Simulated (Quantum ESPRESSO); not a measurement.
System: SiO2, space group Ima2 (No. 46), 12 atoms in the primitive cell. The cell is scaled at fixed shape and fractional positions. At 16.79 Å³/atom, a = 6.93 Å, b = 6.93 Å, c = 6.93 Å, α = 85.08°, β = 109.96°, γ = 138.11°. Quantum ESPRESSO 7.5; LDA, GBRV 1.5 LDA, no spin polarisation, no spin-orbit coupling, 5×5×5 k mesh, 612 eV cutoff, Fermi-Dirac smearing of 0.05 eV.

At −2.0 GPa the direct gap is 5.93 eV (Γ).

Q: How does this gap move from −9.2 GPa to 7.8 GPa?

A: Γ rises by 0.66 eV. A straight line through the points has a slope of +39 at Γ (meV per GPa). The points bend away from straight lines by up to 0.05 eV, so these are means over the range.

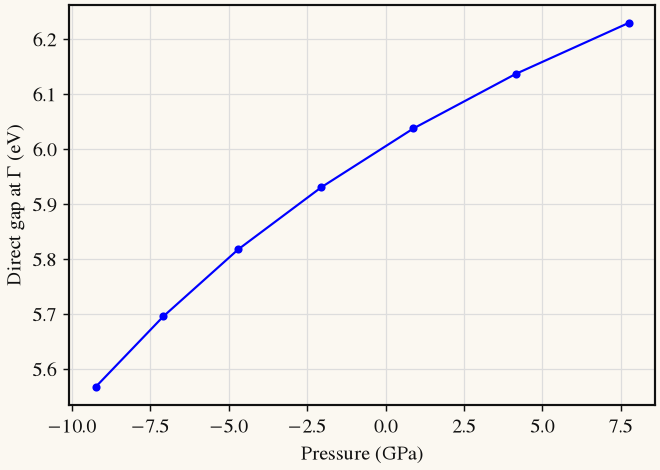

Direct gap at Γ.

| pressure | Γ (eV) | volume (Å³/atom) |
| --- | --- | --- |
| −9.2 GPa | 5.57 | 17.80 |
| −7.1 GPa | 5.70 | 17.46 |
| −4.7 GPa | 5.82 | 17.13 |
| −2.0 GPa | 5.93 | 16.79 |
| 0.9 GPa | 6.04 | 16.46 |
| 4.1 GPa | 6.14 | 16.12 |
| 7.8 GPa | 6.23 | 15.78 |

The smallest gap over all k points computed is 5.34, 5.46, 5.57, 5.67, 5.77, 5.85 and 5.93 eV in turn; it lies up to 0.30 eV under the lowest value plotted. LDA, GGA and most meta-GGA functionals understate gaps. The usual form of SiO2 is α-quartz. A mesh with an odd division misses points of the zone boundary, where a smaller gap can lie.

Cost: 7 timed runs behind this (LDA single point; inputs of 12 atoms) took 2.7 to 2.9 min of wall time each (median 2.8 min), on 2 MPI ranks of Arm Neoverse V1. Launch command: `OMP_NUM_THREADS=1 mpirun -n 2 pw.x -nk 2 -in pw.in > pw.out`. The hosts were shared with other jobs, which can slow a run.
